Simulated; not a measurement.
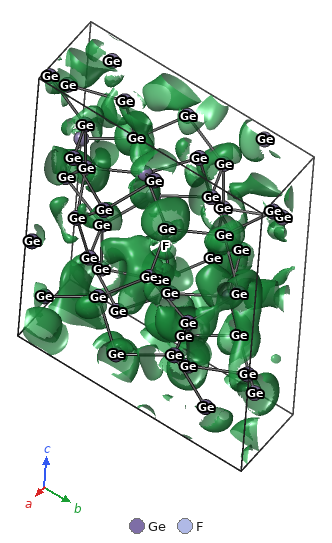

*Interstitial F in Ge (48-site supercell, charge −1 at the neutral defect's positions). Change of density from the neutral defect, for each electron added, positive where density is gained: green surfaces at +0.002, none at −0.002 1/Å³, in the supercell (defect at the centre) seen slightly off an axis (the regions close to the nuclei are left out). Cores are masked to 0.8 Å (Ge) and 0.6 Å (F).*

Host space group P4_32_12; k mesh 2×2×2, Gaussian smearing of 0.05 eV; spin-polarised; the charge is compensated by a uniform background, with no correction for the cell's size. The F atom has relaxed 1.2 Å away from where it was put; distances are from its end position. The defect started at one place with small seeded moments; other sites and spin states weren't tried.

All numbers below come from an electronic-structure code, DFT PBE, scalar-relativistic, plane waves, PAW.

In a PAW calculation such maps are meaningful between the atoms, not at the nuclei.

### Where does the charge come from or go?

The map is the change of the whole density, so it holds the host's screening as well as the carrier: under 10 % of it stands above the even share that like atoms far from the site hold, and under 10 % lies on the three atoms within 2.3 Å of the site, out of 49.
- Shares are sums over atomic cells sized by the Bader volumes.
- Neither charge state keeps a moment in this calculation; in the one with an odd electron count both spins share partly filled bands, which isn't shown to be the ground state.
- The charged cell has no gap at its Fermi level and the moment changes by less than the charge: the charge is exchanged largely with partly filled bands or levels, so in this small cell it isn't a clean charge state of the defect, whatever the isolated defect does.
- The neutral cell has no gap at its Fermi level: its highest electrons sit in a partly filled band, so moments needn't be whole; PBE's narrow gaps, its spreading of carriers and the small cell can add to this.

Run times: 7.2 min (charged defect), 33 s (perfect supercell) and 7 min (neutral defect), on 8 threads of Arm Neoverse N1, on a shared host.
